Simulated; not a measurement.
# AlGaN$_{2}$: one change and its effect

System: AlGaN$_{2}$ (Pm, 4 atoms in the cell).
Method of run 1: DFT PBE, scalar-relativistic, plane waves, PAW, no spin polarisation.

The structure derives from a Materials Project entry. Text and figures count atoms from 1; the logs count them from 0 in places.

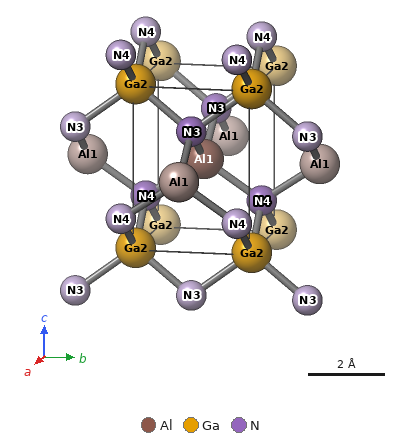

**Figure 1.** The input geometry (ball-and-stick view of the cell of the calculation, set on other vectors, seen slightly off an axis; neighbours outside the cell are drawn fainter; atoms are numbered from 1 in the order of the input). Near neighbours in the crystal (not all of them lie inside the picture): Al has 4 N at 1.89 Å; Ga has 4 N at 1.72 to 2.20 Å; N has 2 Al at 1.89 Å and 2 Ga at 1.72 to 2.20 Å.

### The input, run 1
```yaml
crystal:
  lattice:
    - [3.1408770487, 0.0, 0.0]
    - [0.0, 3.1408770487, 0.0]
    - [0.0, 0.0, 4.42383794]
  atoms:
    - { symbol: Al, position: [0.5, 0.5, 0.5] }
    - { symbol: Ga, position: [0.0, -0.0955147226, 0.0] }
    - { symbol: "N", position: [0.5, 0.0, 0.73826481] }
    - { symbol: "N", position: [0.0, 0.5, 0.26173519] }
basis:
  ecutwfc: 420
kpoints:
  mp_grid: { grid: [10, 10, 6] }
hamiltonian:
  xc: pbe
scf:
  occupations: { method: gaussian, width: 0.05 }
output:
  forces: true
  stress: true
  eigenvalues: true
```

Command:
```bash
dft run input.yaml --threads 1 --pin off --max-ram 2560MiB --backend cpu --events-out ev --progress --plain --runs-dir out
```

Hardware: 1 thread of Arm Neoverse V2, 112 GiB of memory available, shared host.

### Output, shortened to warnings, some set-up lines, iterations and results (run 1)
```
Basis set: ecut = 420 eV, 855 PW (Γ), exchange–correlation on 48×48×60 points (8 copies of the dense FFT grid, shifted against one another)
Symmetry: 2 space group operations
k-points: 192 of 600 (time reversal used)
Initial density: superposition of atomic densities (neutral atoms: chi_scale 0, normalization atom), corrected by the library's trained network
[...]
SCF iter   1: F=—  HF=-5091.458615 eV  |F-HF|=—  |Δ(HF+E_count)|=         —  Δρ=1.39e-3  dr2=5.05e-4  ethr=1.77e-3  ⟨swp⟩=5.3  Hψ=16454  notcnv=0
SCF iter   2: F=—  HF=-5091.459120 eV  |F-HF|=—  |Δ(HF+E_count)|=   5.05e-4  Δρ=6.34e-4  dr2=6.75e-5  ethr=1.94e-6  ⟨swp⟩=2.1  Hψ=7173  notcnv=0
SCF iter   3: F=—  HF=-5091.459210 eV  |F-HF|=—  |Δ(HF+E_count)|=   8.97e-5  Δρ=1.65e-4  dr2=6.18e-6  ethr=2.60e-7  ⟨swp⟩=2.0  Hψ=5680  notcnv=0
SCF iter   4: F=—  HF=-5091.459218 eV  |F-HF|=—  |Δ(HF+E_count)|=   7.78e-6  Δρ=6.01e-5  dr2=5.68e-7  ethr=2.38e-8  ⟨swp⟩=2.0  Hψ=5760  notcnv=0
SCF iter   5: F=-5091.459219 eV  HF=-5091.459219 eV  |F-HF|=7.93e-8  |Δ(HF+E_count)|=   9.33e-7  Δρ=1.55e-5  dr2=3.68e-8  ethr=2.18e-9  ⟨swp⟩=2.0  Hψ=5755  notcnv=0
SCF iter   6: F=-5091.459219 eV  HF=-5091.459219 eV  |F-HF|=3.05e-9  |Δ(HF+E_count)|=   8.85e-8  Δρ=3.17e-6  dr2=2.04e-9  ethr=1.41e-10  ⟨swp⟩=2.0  Hψ=10843  notcnv=0
SCF 1 converged in 6 iterations: F = -5091.459219 eV  dr2 = 2.04e-9
SCF converged after 6 iterations
Free energy (F): -5091.459219 eV
Harris-Foulkes:  -5091.459219 eV  (|F-HF|=3.05e-9)
Internal energy: -5091.459219 eV  (E = F + TS)
E sigma→0 (E₀):  -5091.459219 eV
Fermi energy:    9.917392 eV
--- Per-component energies (eV) ---
  E_band       = -0.060283
  E_kinetic    = 407.783491
  E_local      = -2480.067753  (includes V_loc(G=0)·N_el)
  E_nonlocal   = 529.566962
  E_hartree    = 1122.010974
  E_xc         = -231.214226
  E_vxc        = -242.788915  (∫ρ·V_xc dr)
  E_paw        = -2714.424257  (= ΣΔE_a)
  E_vpaw       = -458.575815  (= ΣTr[D̂ρ^β])
  E_aug_tail   = 0.000109  (compensation charges beyond the density's cutoff)
  E_ewald      = -1725.114520
  E_smearing   = -0.000000  (= −TS)
  E_closure    = -0.000000  (closes the sum)
  Σ components = -5091.459219   (vs F -5091.459219, Δ=0.00e0)
--- Forces (eV/Å), atoms counted from 1 ---
  atom   1  Al     0.00000000    -0.35711536    -0.08754564
  atom   2  Ga     0.00000000     4.47854947    -2.49477177
  atom   3  N      0.00000000    -0.53250834     0.30038706
  atom   4  N      0.00000000    -3.58890572     2.28191919
  max |Σ_I F_I| component: 2.01e-5 eV/Å
--- Stress (GPa, compression-positive) ---
        3.305930       0.000000       0.000000
        0.000000      13.347687     -11.781435
        0.000000     -11.781436      14.901257
  P = ⅓ Tr σ = 10.5183 GPa (105.183 kbar)
```

Run 2 used a changed input.

### The two runs side by side

| quantity | run 1 | run 2 |
| --- | --- | --- |
| outcome | converged | converged |
| free energy per atom (eV) | −1272.8648 | −1272.9636 |
| gap on the mesh (eV) | 2.64 | 2.72 |
| pressure (GPa) | 10.52 | 7.15 |
| largest force (eV/Å) | 5.127 | 2.769 |
| SCF iterations | 6 | 6 |
| irreducible k-points | 192 | 192 |
| plane waves at Γ | 855 | 855 |
| wall time (shared host) | 11 s | 11 s |

What was changed in the input?

The change (lines with − go, lines with + come):
```diff
-    - { symbol: Ga, position: [0.0, -0.0955147226, 0.0] }
+    - { symbol: Ga, position: [0.0, 0.0596967016, 0.0] }
```

With the same functional and potentials, run 2 lies 98.8 meV per atom lower. The gap on the mesh goes from 2.64 to 2.72 eV. The pressure goes from 10.52 to 7.15 GPa. The largest force goes from 5.127 to 2.769 eV/Å. The number of SCF iterations is the same.

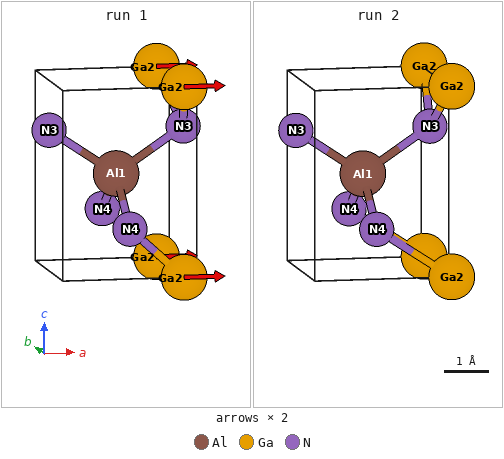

**Figure 2.** The two input geometries at one scale (ball-and-stick view of the cell of the calculation, set on other vectors, seen slightly off an axis). The red arrows on the first give the shifts of the atoms relative to the cell, magnified 2 times. The atom that moves furthest is Ga2 (0.49 Å). Al and N stay in place. The cell stays as it was. Among the contacts that change: Ga2–N4 2.200 → 1.804 Å, Ga2–N3 1.974 → 1.960 Å.

### Output, shortened to warnings, some set-up lines, iterations and results (run 2)
```
Basis set: ecut = 420 eV, 855 PW (Γ), exchange–correlation on 48×48×60 points (8 copies of the dense FFT grid, shifted against one another)
Symmetry: 2 space group operations
k-points: 192 of 600 (time reversal used)
Initial density: superposition of atomic densities (neutral atoms: chi_scale 0, normalization atom), corrected by the library's trained network
[...]
SCF iter   1: F=—  HF=-5091.853908 eV  |F-HF|=—  |Δ(HF+E_count)|=         —  Δρ=1.13e-3  dr2=3.44e-4  ethr=1.77e-3  ⟨swp⟩=5.3  Hψ=16173  notcnv=0
SCF iter   2: F=—  HF=-5091.854395 eV  |F-HF|=—  |Δ(HF+E_count)|=   4.87e-4  Δρ=5.55e-4  dr2=4.66e-5  ethr=1.32e-6  ⟨swp⟩=2.1  Hψ=7263  notcnv=0
SCF iter   3: F=—  HF=-5091.854464 eV  |F-HF|=—  |Δ(HF+E_count)|=   6.91e-5  Δρ=1.60e-4  dr2=4.94e-6  ethr=1.79e-7  ⟨swp⟩=2.0  Hψ=5448  notcnv=0
SCF iter   4: F=—  HF=-5091.854475 eV  |F-HF|=—  |Δ(HF+E_count)|=   1.08e-5  Δρ=4.86e-5  dr2=3.26e-7  ethr=1.90e-8  ⟨swp⟩=2.0  Hψ=5760  notcnv=0
SCF iter   5: F=-5091.854476 eV  HF=-5091.854476 eV  |F-HF|=7.79e-8  |Δ(HF+E_count)|=   7.96e-7  Δρ=1.62e-5  dr2=3.70e-8  ethr=1.25e-9  ⟨swp⟩=2.0  Hψ=5760  notcnv=0
SCF iter   6: F=-5091.854476 eV  HF=-5091.854476 eV  |F-HF|=3.16e-9  |Δ(HF+E_count)|=   8.73e-8  Δρ=2.95e-6  dr2=1.38e-9  ethr=1.42e-10  ⟨swp⟩=2.0  Hψ=10514  notcnv=0
SCF 1 converged in 6 iterations: F = -5091.854476 eV  dr2 = 1.38e-9
SCF converged after 6 iterations
Free energy (F): -5091.854476 eV
Harris-Foulkes:  -5091.854476 eV  (|F-HF|=3.16e-9)
Internal energy: -5091.854476 eV  (E = F + TS)
E sigma→0 (E₀):  -5091.854476 eV
Fermi energy:    9.887774 eV
--- Per-component energies (eV) ---
  E_band       = 1.018574
  E_kinetic    = 407.114514
  E_local      = -2471.259109  (includes V_loc(G=0)·N_el)
  E_nonlocal   = 529.745514
  E_hartree    = 1118.803223
  E_xc         = -230.890307
  E_vxc        = -242.410127  (∫ρ·V_xc dr)
  E_paw        = -2715.068956  (= ΣΔE_a)
  E_vpaw       = -459.778345  (= ΣTr[D̂ρ^β])
  E_aug_tail   = 0.000061  (compensation charges beyond the density's cutoff)
  E_ewald      = -1730.299415
  E_smearing   = -0.000000  (= −TS)
  E_closure    = -0.000000  (closes the sum)
  Σ components = -5091.854476   (vs F -5091.854476, Δ=0.00e0)
--- Forces (eV/Å), atoms counted from 1 ---
  atom   1  Al     0.00000000     0.23232256    -0.03627798
  atom   2  Ga     0.00000000    -2.60465858    -0.93875323
  atom   3  N      0.00000000     0.31263512     0.12616440
  atom   4  N      0.00000000     2.05968788     0.84886903
  max |Σ_I F_I| component: 1.30e-5 eV/Å
--- Stress (GPa, compression-positive) ---
        4.343409       0.000000       0.000000
        0.000000       8.416736       6.594782
        0.000000       6.594784       8.696355
  P = ⅓ Tr σ = 7.1522 GPa (71.522 kbar)
```
